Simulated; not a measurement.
```yaml
crystal:
  lattice:
    - [0.03298, 2.09536, 2.11454]
    - [2.30922, -2.15976, 0.09737]
    - [2.13075, 2.17604, -4.27678]
  atoms:
    - { symbol: Ta, position: [0.50161, 0.24947, 0.74772] }
    - { symbol: Ta, position: [0.50151, 0.75198, 0.25252] }
    - { symbol: N, position: [0.99956, 0.00803, 0.00153] }
    - { symbol: N, position: [0.99732, 0.49052, 0.49822] }
```

Space group P1; not relaxed (largest force 0.4 eV/Å); computed pressure about 5 GPa in this cell.

These are results of DFT PBEsol, scalar-relativistic, plane waves, PAW, not measurements.

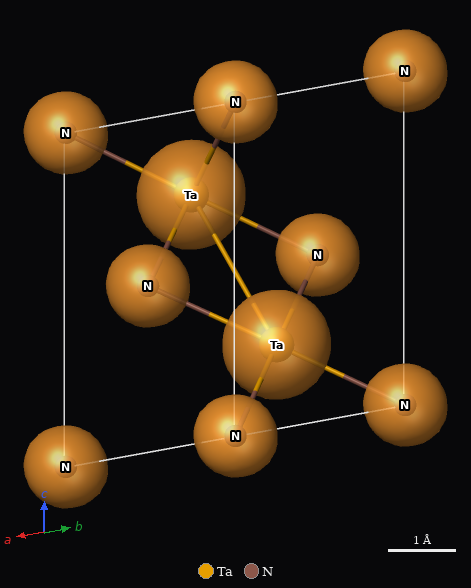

TaN. Isosurface of the valence pseudo-density at 1.5 e/Å³ (orange), seen along [110]. Sticks mark near contacts.

**How is the density connected at this value?**

At this value the density breaks into separate islands; it holds about 55 % of the electrons treated as valence (semicore included). It bridges none of the near contacts. It is pinched off along the sampled Ta–N (2.12 Å), Ta–Ta (2.98 Å), Ta–N (2.17 Å) and Ta–N (2.25 Å) contacts. On the grid the lowest density along these lines, outside the cores, is 0.65 e/Å³ (Ta–N, 2.12 Å), 0.28 e/Å³ (Ta–Ta, 2.98 Å), 0.58 e/Å³ (Ta–N, 2.17 Å) and 0.49 e/Å³ (Ta–N, 2.25 Å).

**Metal or insulator at this level of theory?**

It has no gap at the Fermi level in this calculation; for some compounds with open d or f shells that is a failure of the functional, or of the magnetic order tried, and not a property.

Time and hardware: the PBEsol single point behind this (4 atoms in its input) needed 75 s of wall time on 2 threads of Arm Neoverse V1, with a peak memory of 1 GiB. The command was `dft run input.yaml --threads 2 --pin off --max-ram 5120MiB --backend cpu --events-out ev --progress --plain --runs-dir out`. The host was shared, so the time is rough. The program was a development build.
